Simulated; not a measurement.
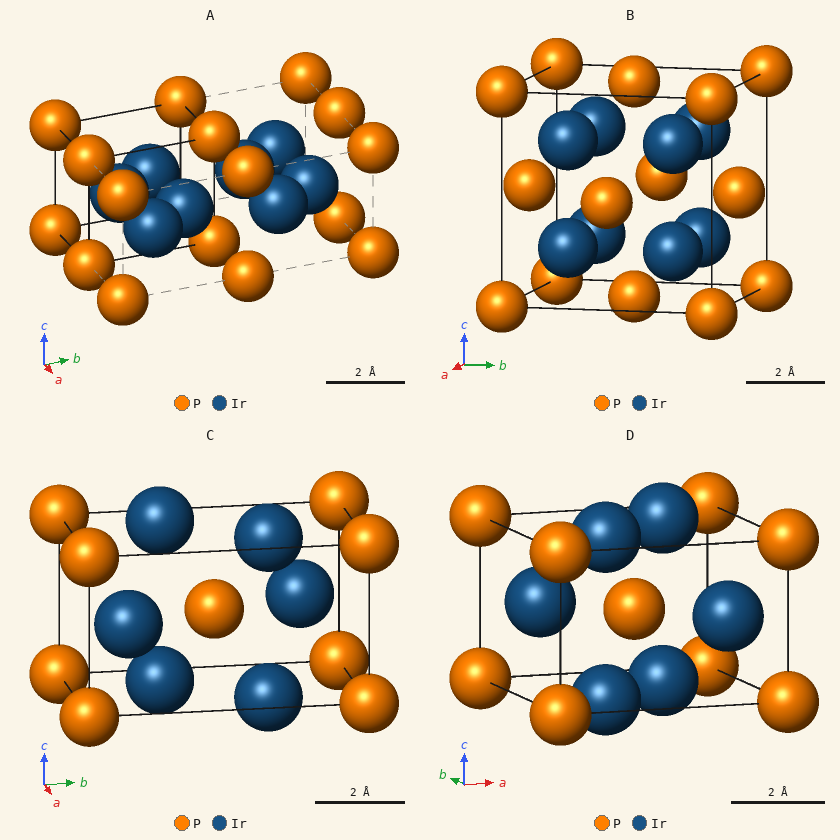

Four structures of PIr$_{2}$, each relaxed to rest (conventional cells in solid outline, small ones repeated, each panel with its own scale). Method: DFT PBE, scalar-relativistic, plane waves, PAW, without spin polarisation.

Name the structure in each panel.

Answer. A: AlB₂ type, P6/mmm; B: fluorite (CaF₂ type), Fm-3m; C: 6 atoms a cell on a primitive orthorhombic lattice, Pnnm; D: 6 atoms a cell on a primitive tetragonal lattice, P4_2/mnm.

Rank them by energy, lowest first.

Answer. B, then C (+198 meV/atom), D (+577 meV/atom) and A (+1036 meV/atom), energies at zero smearing.

Collect the results in a table.

Answer.
| panel | structure | E − E(lowest) (meV/atom) | volume (Å³/atom) | gap (eV) |
| --- | --- | --- | --- | --- |
| B | Fm-3m | 0 | 14.5 | metal |
| C | Pnnm | 198 | 14.9 | metal |
| D | P4_2/mnm | 577 | 16.3 | metal |
| A | P6/mmm | 1036 | 15.1 | metal |

Some of these may be structure types tried for this composition rather than known phases, and the most stable form need not be among them. Gaps are taken on the k-mesh or band path of each run.

Wall time of the runs: PBE single point (3 atoms), 12 s; PBE cell relaxation (3 runs, 3 to 6 atoms), 23 s to 4 min each. They ran on one thread of Arm Neoverse V1 or Intel Xeon 6975P-C (Granite Rapids), where recorded. Each time covers all that its run computed. Some hosts were shared, so the times are rough. The program was a development build.
